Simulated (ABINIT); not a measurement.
# SrO (P6_3/mmc) in ABINIT: further runs

The runs below take SrO through band structure, with PBEsol, r2SCAN, TB-mBJ.

Everything below comes from runs of ABINIT 10.8.3 (patched build). Logs are shortened: lines on timing, memory, paths and dates and some standing lists are left out, and cuts for length are marked. The log counts tension as positive stress, the text compression.

**1. The structure**

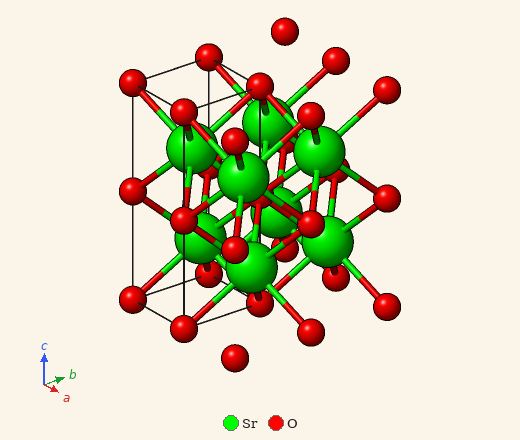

The structure, seen slightly off an axis (strontium green, oxygen red).

Measurements of this composition are mostly on another form, of space group No. 225.

**2. Band structure, PBEsol**

The input, run.abi:

```
# Datasets: ground state, then fixed potential
ndtset 2

# Pseudopotentials
pp_dirpath "./"
pseudos "Sr.GGA_PBE-JTH.xml, O.GGA_PBE-JTH.xml"

# Structure
acell 3*1.0
rprim
     6.7147413324     0.0000000000     0.0000000000
    -3.3573706662     5.8151365737     0.0000000000
     0.0000000000     0.0000000000    11.7490017557
ntypat 2
znucl 38 8
natom 4
typat 1 1 2 2
xred
     0.6666666667     0.3333333333     0.7500000000
     0.3333333333     0.6666666667     0.2500000000
     0.0000000000     0.0000000000     0.5000000000
     0.0000000000     0.0000000000     0.0000000000

# Plane-wave basis
ecut 625.861884 eV
pawecutdg 45.0
pawxcdev 0

# Exchange and correlation
ixc -116133

# Bands and occupations
occopt 3
tsmear 0.00183747

# SCF cycle
nstep 100

# Output
iomode 3
prtwf 0
prteig 0
prtebands 0
prtden1 1

# Dataset 1
kptopt1 1
ngkpt1 9 9 5
nshiftk1 1
shiftk1 0.0 0.0 0.0
nband1 20
tolvrs1 1.0e-9

# Dataset 2: bands along G-M-K-G-A-L-H-A
iscf2 -2
getden2 1
nband2 26
nbdbuf2 4
tolwfr2 1.0e-11
kptopt2 -7
ndivsm2 6
prteig2 1
prtvol2 -3
kptbounds2
     0.0000000000     0.0000000000     0.0000000000
     0.5000000000     0.0000000000     0.0000000000
     0.3333333333     0.3333333333     0.0000000000
     0.0000000000     0.0000000000     0.0000000000
     0.0000000000     0.0000000000     0.5000000000
     0.5000000000     0.0000000000     0.5000000000
     0.3333333333     0.3333333333     0.5000000000
     0.0000000000     0.0000000000     0.5000000000
```

Potentials or basis: JTH PAW PBE v2.0.

Command:

```sh
abinit run.abi > log 2>&1
```

run.abo:

```text
.Version 10.8.3 of ABINIT
 DATASET    1 : space group P6_3/m m c (#194); Bravais hP (primitive hexag.)
================================================================================
 Values of the parameters that define the memory need for DATASET  1.
     intxc =       0    ionmov =       0      iscf =      17    lmnmax =      18
     lnmax =       6     mgfft =      54  mpssoang =       3    mqgrid =    3548
     natom =       4  nloc_mem =       2    nspden =       1   nspinor =       1
    nsppol =       1      nsym =      24    n1xccc =       1    ntypat =       2
    occopt =       3   xclevel =       2
       mpw =        2433          nfft =       48600          nkpt =          36
 PAW method is used; the additional fine FFT grid is defined by:
   mgfftf=        72    nfftf =    145800
================================================================================
================================================================================

 DATASET    2 : space group P6_3/m m c (#194); Bravais hP (primitive hexag.)
================================================================================
 Values of the parameters that define the memory need for DATASET  2.
     intxc =       0    ionmov =       0      iscf =      -2    lmnmax =      18
     lnmax =       6     mgfft =      54  mpssoang =       3    mqgrid =    3548
     natom =       4  nloc_mem =       2    nspden =       1   nspinor =       1
    nsppol =       1      nsym =      24    n1xccc =       1    ntypat =       2
    occopt =       3   xclevel =       2
       mpw =        2441          nfft =       48600          nkpt =          73
 PAW method is used; the additional fine FFT grid is defined by:
   mgfftf=        72    nfftf =    145800
================================================================================
================================================================================

--------------------------------------------------------------------------------
------------- Echo of variables that govern the present computation ------------
--------------------------------------------------------------------------------
 -outvars: echo values of preprocessed input variables --------
            acell      1.0000000000E+00  1.0000000000E+00  1.0000000000E+00 Bohr
              amu      8.76200000E+01  1.59994000E+01
             ecut      2.30000000E+01 Hartree
           getden1          0
           getden2          1
             iscf1         17
             iscf2         -2
              ixc     -116133
           jdtset        1    2
           kptopt1          1
           kptopt2         -7
         kptrlatt        9    0    0      0    9    0      0    0    5
          kptrlen1     5.87450088E+01
          kptrlen2     3.00000000E+01
            natom           4
            nband1         20
            nband2         26
           nbdbuf1          0
           nbdbuf2          4
           ndtset           2
           ndivsm1          0
           ndivsm2          6
            ngfft          30      30      54
          ngfftdg          45      45      72
             nkpt1         36
             nkpt2         73
            nstep         100
             nsym          24
           ntypat           2
           occopt           3
        pawecutdg      4.50000000E+01 Hartree
         pawxcdev           0
        prtebands           0
           prteig1          0
           prteig2          1
           prtvol1          0
           prtvol2         -3
            prtwf           0
            rprim      6.7147413324E+00  0.0000000000E+00  0.0000000000E+00
                      -3.3573706662E+00  5.8151365737E+00  0.0000000000E+00
                       0.0000000000E+00  0.0000000000E+00  1.1749001756E+01
           shiftk1     0.00000000E+00  0.00000000E+00  0.00000000E+00
           shiftk2     5.00000000E-01  5.00000000E-01  5.00000000E-01
          spgroup         194
           tolvrs1     1.00000000E-09
           tolvrs2     0.00000000E+00
           tolwfr1     0.00000000E+00
           tolwfr2     1.00000000E-11
           tsmear      1.83747000E-03 Hartree
[... 275 lines left out ...]
 -3.4687E-01 -3.4576E-01 -3.4576E-01 -2.9288E-01  8.2011E-02  1.4609E-01
  1.4609E-01  1.5481E-01  1.5481E-01  1.8367E-01  2.9151E-01  3.6524E-01
  3.7043E-01  4.1053E-01  4.1053E-01  4.5385E-01  4.5385E-01  4.8725E-01
  4.8725E-01  4.9403E-01
 Non-SCF case, kpt    2 (  0.04167  0.00000  0.00000), residuals and eigenvalues=
[... 705 lines left out ...]
 -3.4689E-01 -3.4689E-01 -3.1317E-01 -3.1317E-01  1.2310E-01  1.2310E-01
  1.4915E-01  1.4915E-01  1.4943E-01  1.4943E-01  3.5139E-01  3.5139E-01
  3.9974E-01  3.9974E-01  4.4685E-01  4.4685E-01  4.4762E-01  4.4762E-01
  5.0944E-01  5.1022E-01
 Non-SCF case, kpt   73 (  0.00000  0.00000  0.50000), residuals and eigenvalues=
  2.73E-12  6.65E-12  2.60E-12  7.61E-12  2.86E-12  6.06E-12  2.48E-12  6.89E-12
  2.03E-12  7.56E-12  8.24E-12  7.57E-12  2.40E-12  4.64E-12  1.73E-12  5.63E-12
  3.19E-12  7.60E-12  1.58E-12  1.53E-12  7.25E-12  5.74E-12  1.75E-10  4.67E-10
  5.84E-12  7.88E-12
 -1.0187E+00 -1.0187E+00 -4.1948E-01 -4.1948E-01 -3.4675E-01 -3.4675E-01
 -3.4675E-01 -3.4675E-01 -3.1324E-01 -3.1324E-01  1.2292E-01  1.2292E-01
  1.4942E-01  1.4942E-01  1.4942E-01  1.4942E-01  3.5145E-01  3.5145E-01
  4.0019E-01  4.0019E-01  4.4678E-01  4.4678E-01  4.4678E-01  4.4678E-01
  5.0840E-01  5.0840E-01

--- !ResultsGS
iteration_state: {dtset: 2, }
comment   : Summary of ground state results
lattice_vectors:
- [  6.7147413,   0.0000000,   0.0000000, ]
- [ -3.3573707,   5.8151366,   0.0000000, ]
- [  0.0000000,   0.0000000,  11.7490018, ]
lattice_lengths: [   6.71474,    6.71474,   11.74900, ]
lattice_angles: [ 90.000,  90.000, 120.000, ] # degrees, (23, 13, 12)
lattice_volume:   4.5876489E+02
convergence: {deltae:  0.000E+00, res2:  0.000E+00, residm:  9.977E-12, diffor:  0.000E+00, }
etotal    :  -9.44898591E+01
entropy   :   0.00000000E+00
fermie    :   2.40106103E-01
cartesian_stress_tensor: null
pressure_GPa: null
xred      :
- [  6.6667E-01,   3.3333E-01,   7.5000E-01, Sr]
- [  3.3333E-01,   6.6667E-01,   2.5000E-01, Sr]
- [  1.8504E-17,   3.7007E-17,   5.0000E-01,  O]
- [  1.8504E-17,   3.7007E-17,   2.7756E-17,  O]
cartesian_forces: null
force_length_stats: {min: null, max: null, mean: null, }
...

 Integrated electronic density in atomic spheres:
 ------------------------------------------------
 Atom  Sphere_radius  Integrated_density
    1        2.20670          7.33210620
    2        2.20670          7.33210620
    3        1.41465          4.48014113
    4        1.41465          4.48014113

================================================================================

 ----iterations are completed or convergence reached----

 Mean square residual over all n,k,spin=   44.962E-13; max=  99.765E-13
 reduced coordinates (array xred) for    4 atoms
       0.666666666667      0.333333333333      0.750000000000
       0.333333333333      0.666666666667      0.250000000000
       0.000000000000      0.000000000000      0.500000000000
       0.000000000000      0.000000000000      0.000000000000

 cartesian coordinates (angstrom) at end:
    1      1.77664404390197     1.02574591700099     4.66297798181841
    2     -0.00000000000000     2.05149183400197     1.55432599393947
    3      0.00000000000000     0.00000000000000     3.10865198787894
    4      0.00000000000000     0.00000000000000     0.00000000000000
 length scales=  1.000000000000  1.000000000000  1.000000000000 bohr
              =  0.529177210544  0.529177210544  0.529177210544 angstroms
 Eigenvalues (hartree) for nkpt=  73  k points:
 kpt#   1, nband= 26, wtk=  1.00000, kpt=  0.0000  0.0000  0.0000 (reduced coord)
  -1.02072   -1.01664   -0.44062   -0.38414   -0.34775   -0.34775   -0.34687   -0.34576
  -0.34576   -0.29288    0.08201    0.14609    0.14609    0.15481    0.15481    0.18367
   0.29151    0.36524    0.37043    0.41053    0.41053    0.45385    0.45385    0.48725
   0.48725    0.49403
 kpt#   2, nband= 26, wtk=  1.00000, kpt=  0.0417  0.0000  0.0000 (reduced coord)
  -1.02063   -1.01659   -0.44012   -0.38588   -0.34844   -0.34802   -0.34687   -0.34577
  -0.34424   -0.29351    0.08297    0.14443    0.14644    0.15434    0.15454    0.18323
   0.29466    0.35996    0.37179    0.41213    0.41687    0.45449    0.45498    0.48541
   0.48810    0.49143
 kpt#   3, nband= 26, wtk=  1.00000, kpt=  0.0833  0.0000  0.0000 (reduced coord)
  -1.02037   -1.01643   -0.43861   -0.39041   -0.35028   -0.34875   -0.34688   -0.34587
  -0.34058   -0.29538    0.08571    0.13997    0.14744    0.15299    0.15368    0.18204
   0.30348    0.34916    0.37581    0.41688    0.43084    0.45624    0.45827    0.48035
   0.48465    0.49066
 kpt#   4, nband= 26, wtk=  1.00000, kpt=  0.1250  0.0000  0.0000 (reduced coord)
  -1.01996   -1.01618   -0.43613   -0.39649   -0.35310   -0.34979   -0.34693   -0.34615
[... 334 lines left out ...]
  -1.01842   -1.01842   -0.41924   -0.41924   -0.34912   -0.34912   -0.34733   -0.34733
  -0.31306   -0.31306    0.12359    0.12359    0.14831    0.14831    0.14948    0.14948
   0.35125    0.35125    0.39838    0.39838    0.44732    0.44732    0.45057    0.45057
   0.51198    0.51326
 kpt#  72, nband= 26, wtk=  1.00000, kpt=  0.0238  0.0238  0.5000 (reduced coord)
  -1.01863   -1.01863   -0.41942   -0.41942   -0.34739   -0.34739   -0.34689   -0.34689
  -0.31317   -0.31317    0.12310    0.12310    0.14915    0.14915    0.14943    0.14943
   0.35139    0.35139    0.39974    0.39974    0.44685    0.44685    0.44762    0.44762
   0.50944    0.51022
 kpt#  73, nband= 26, wtk=  1.00000, kpt=  0.0000  0.0000  0.5000 (reduced coord)
  -1.01870   -1.01870   -0.41948   -0.41948   -0.34675   -0.34675   -0.34675   -0.34675
  -0.31324   -0.31324    0.12292    0.12292    0.14942    0.14942    0.14942    0.14942
   0.35145    0.35145    0.40019    0.40019    0.44678    0.44678    0.44678    0.44678
   0.50840    0.50840

== END DATASET(S) ==============================================================
================================================================================

 -outvars: echo values of variables after computation  --------
            acell      1.0000000000E+00  1.0000000000E+00  1.0000000000E+00 Bohr
           etotal1    -9.4489859127E+01
            fcart1    -0.0000000000E+00 -0.0000000000E+00 -0.0000000000E+00
                      -0.0000000000E+00 -0.0000000000E+00 -0.0000000000E+00
                      -0.0000000000E+00 -0.0000000000E+00 -0.0000000000E+00
                      -0.0000000000E+00 -0.0000000000E+00 -0.0000000000E+00
            rprim      6.7147413324E+00  0.0000000000E+00  0.0000000000E+00
                      -3.3573706662E+00  5.8151365737E+00  0.0000000000E+00
                       0.0000000000E+00  0.0000000000E+00  1.1749001756E+01
           strten1     8.1942307364E-05  8.1942307364E-05  1.0215943968E-04
                       0.0000000000E+00  0.0000000000E+00  0.0000000000E+00
           xangst      1.7766440439E+00  1.0257459170E+00  4.6629779818E+00
                      -6.8573446789E-17  2.0514918340E+00  1.5543259939E+00
                       5.0470121821E-33  1.1388067345E-16  3.1086519879E+00
                       5.0470121821E-33  1.1388067345E-16  1.7256485062E-16
             xred      6.6666666667E-01  3.3333333333E-01  7.5000000000E-01
                       3.3333333333E-01  6.6666666667E-01  2.5000000000E-01
                       1.8503717077E-17  3.7007434154E-17  5.0000000000E-01
                       1.8503717077E-17  3.7007434154E-17  2.7755575616E-17
 Calculation completed.
```

It took 2.2 min on 1 thread of Arm Neoverse V2, shared host; peak memory 0.18 GiB.

What came out:

* Free energy: -2571.2001 eV
* Pressure: -2.6 GPa
* Band gap on the k mesh: 2.93 eV, direct
* Band gap along the path: 2.93 eV, direct
* Valence electrons inside the program's atomic spheres: Sr 7.33; O 4.48

Levels at the corners of the path, in eV from the valence-band top:
```tsv
point	band 13	band 14	band 15	band 16	band 17	band 18	band 19	band 20
Γ	-1.02	-0.79	-0.79	0.00	2.93	4.94	5.08	6.17
M	-1.43	-1.35	-0.53	-0.25	2.99	5.64	5.90	8.19
K	-1.45	-1.42	-1.42	-0.57	4.60	4.60	7.42	7.72
Γ	-1.02	-0.79	-0.79	0.00	2.93	4.94	5.08	6.17
A	-0.93	-0.93	-0.93	-0.93	4.57	4.57	5.89	5.89
L	-1.26	-1.26	-0.99	-0.99	4.24	4.24	6.65	6.65
H	-1.13	-1.13	-0.69	-0.69	4.95	4.95	6.69	6.69
A	-0.93	-0.93	-0.93	-0.93	4.57	4.57	5.89	5.89
```

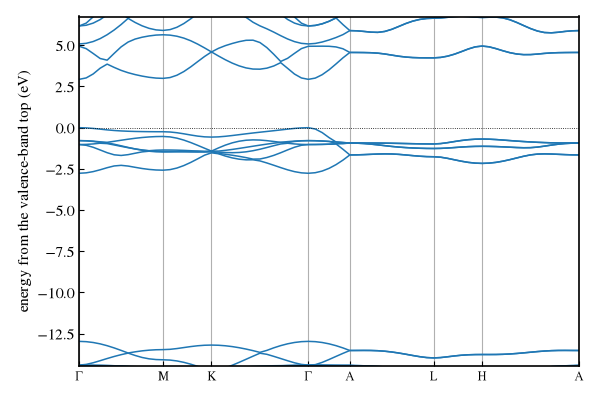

Bands along the path. Deeper bands lie below the picture.

Caveat: the PAW data sets were made with another functional, which shifts forces and pressure a little.

**3. Band structure, r2SCAN**

Edit run.abi of step 2 so:

```diff
@@ -24,8 +24,9 @@
 # Plane-wave basis
-ecut 625.861884 eV
-pawecutdg 45.0
-pawxcdev 0
+ecut 761.918815 eV
+pawecutdg 50.0
 
 # Exchange and correlation
-ixc -116133
+ixc -497498
+usekden 1
+pawxcdev 0
 
@@ -44,2 +45,3 @@
 prtden1 1
+prtkden1 1
 
@@ -51,3 +53,3 @@
 nband1 20
-tolvrs1 1.0e-9
+tolvrs1 1.0e-7
 
@@ -56,2 +58,3 @@
 getden2 1
+getkden2 1
 nband2 26
```

Potentials or basis: JTH PAW PBE v2.0.

Command:

```sh
abinit run.abi > log 2>&1
```

It took 7.4 min on 1 thread of Arm Neoverse V2, shared host; peak memory 0.24 GiB.

Results (log left out):

```yaml
Free_energy: -1892.4813 eV
Pressure: -0.9 GPa
Band_gap_on_the_k_mesh: 3.56 eV, indirect (least direct gap 3.66 eV)
Band_gap_along_the_path: 3.53 eV, indirect (least direct gap 3.66 eV)
Valence_electrons_inside_the_program's_atomic_spheres: Sr 7.34; O 4.51
```

Levels at the corners of the path, in eV from the valence-band top:
```
point  band 12  band 13  band 14  band 15  band 16  band 17  band 18  band 19  band 20  band 21
    Γ    -1.02    -1.02    -0.79    -0.79     0.00     3.66     5.44     5.72     6.79     6.79
    M    -1.46    -1.43    -1.34    -0.54    -0.25     3.53     6.18     6.56     8.83     9.51
    K    -1.44    -1.44    -1.39    -1.39    -0.56     5.13     5.13     8.10     8.46     8.67
    Γ    -1.02    -1.02    -0.79    -0.79     0.00     3.66     5.44     5.72     6.79     6.79
    A    -1.57    -0.93    -0.93    -0.93    -0.93     5.16     5.16     6.57     6.57     7.78
    L    -1.72    -1.23    -1.23    -0.99    -0.99     4.77     4.77     7.31     7.31     9.89
    H    -2.12    -1.12    -1.12    -0.69    -0.69     5.48     5.48     7.33     7.33     9.22
    A    -1.57    -0.93    -0.93    -0.93    -0.93     5.16     5.16     6.57     6.57     7.78
```

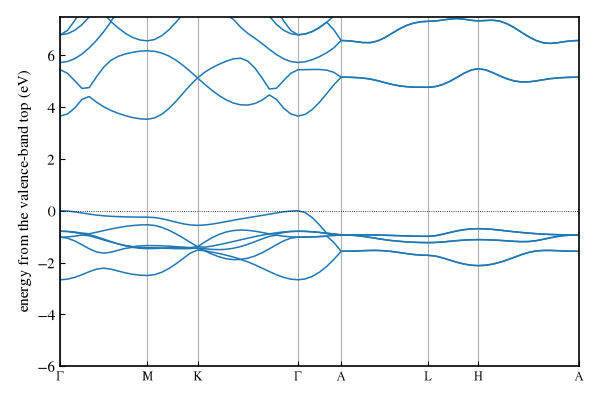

Bands along the path. Deeper bands lie below the picture.

Caveat: totals of a meta-GGA on PAW files have another zero than those of a GGA; the PAW data sets were made with another functional, which shifts forces and pressure a little.

(Continued in part 2 of 2.)
